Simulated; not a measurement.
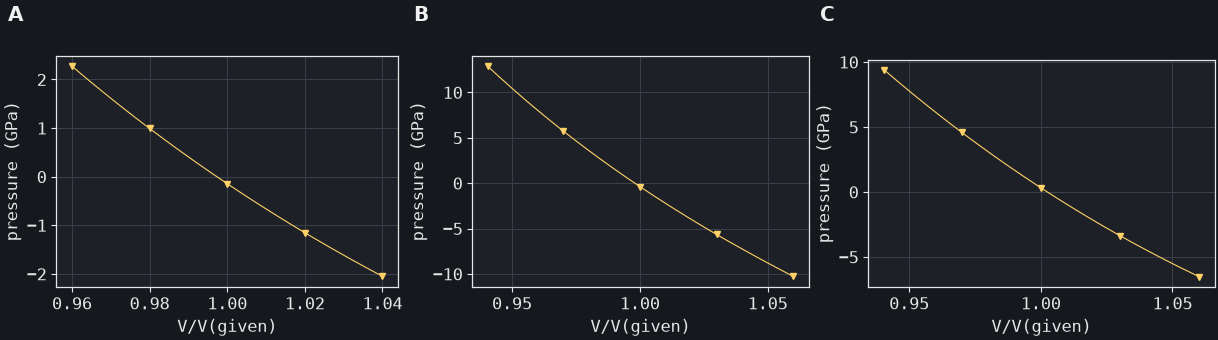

Each panel shows the pressure against V/V(given) for one of these solids: LaN, Fm-3m (No. 225), 18.6 Å³/atom; Sn, I4_1/amd (No. 141), 27.7 Å³/atom; V, Im-3m (No. 229), 13.3 Å³/atom.

How it was computed, with an electronic-structure code: periodic Kohn-Sham DFT of a crystal at fixed atoms, scaled to the stated factor times the given cell; pressure positive in compression, energy less spherical unpolarised free atoms. Level: r2SCAN.

Q: Match the panels to the solids.

A: A is Sn (pressure from −2.051 GPa to 2.273 GPa); B is V (pressure from −10.3 GPa to 12.9 GPa); C is LaN (pressure from −6.5 GPa to 9.4 GPa).

For LaN, limits of the calculation: PAW files made with PBE; no spin-orbit coupling on heavy atoms; small gap, it may come from the mesh.

For Sn, limits of the calculation: the atomic fractions, and in a volume scan the shape, are frozen while scaling, which makes layered, chain and framework solids too stiff.

For V, limits of the calculation: PAW files made with PBE.

Timing: 15 timed runs behind this took 3.9 to 88 s of wall time each (median 7.8 s), on one thread (processor not recorded). Launch command: `dft run input.yaml --threads 1 --pin off --max-ram 2048MiB --backend cpu --events-out ev --progress --plain --runs-dir out`. The program was a development build.
